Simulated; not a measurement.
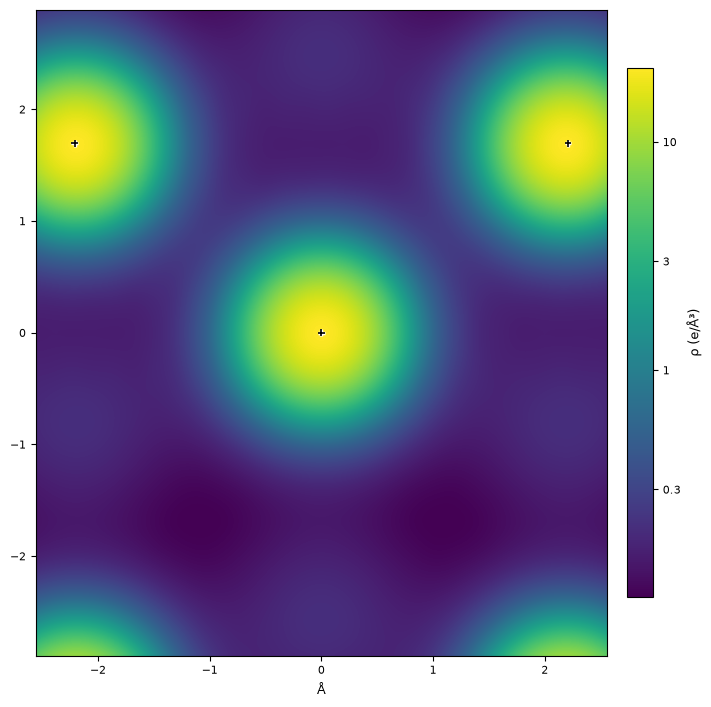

The valence charge density (pseudo) on a plane through atoms (crosses mark nuclei in the plane).

Computed with DFT PBE, scalar-relativistic, plane waves, PAW.

Candidates:
A. Ag, a = 2.93 Å, b = 2.93 Å, c = 4.42 Å, α = 90.00°, β = 90.00°, γ = 120.00°. Space group P6₃/mmc; changed on purpose from its base cell (strain +0.000 along x and y, -0.080 along z, atoms carried along); computed pressure about 11 GPa in this cell.
B. ZrN (interface cell), a = 3.25 Å, b = 3.25 Å, c = 34.53 Å, α = 90.00°, β = 90.00°, γ = 120.00°. Computed pressure about 3 GPa in this cell.
C. BN, a = 3.62 Å, b = 3.62 Å, c = 3.62 Å, α = 90.00°, β = 90.00°, γ = 90.00°. Space group F-43m; a cell that goes back to a database of computed crystals (as listed there, or changed since), not necessarily the ambient phase.

### Which system is this?

Candidate A: Ag on the (110) plane of the conventional cell, which holds Ag. Ag–Ag (2.78 Å): ρ is about 0.26 e/Å³ halfway.

Wall time of the runs: PBE single point (2 atoms), 12 s on 2 threads of Intel Xeon Platinum 8259CL (Skylake/Cascade Lake); PBE cell relaxation (2 runs, 2 to 24 atoms), 5 s to 25 min each on 1 to 2 threads of Arm Neoverse V1. This isn't a like-for-like benchmark. The hosts were shared with other jobs. The program was a development build.
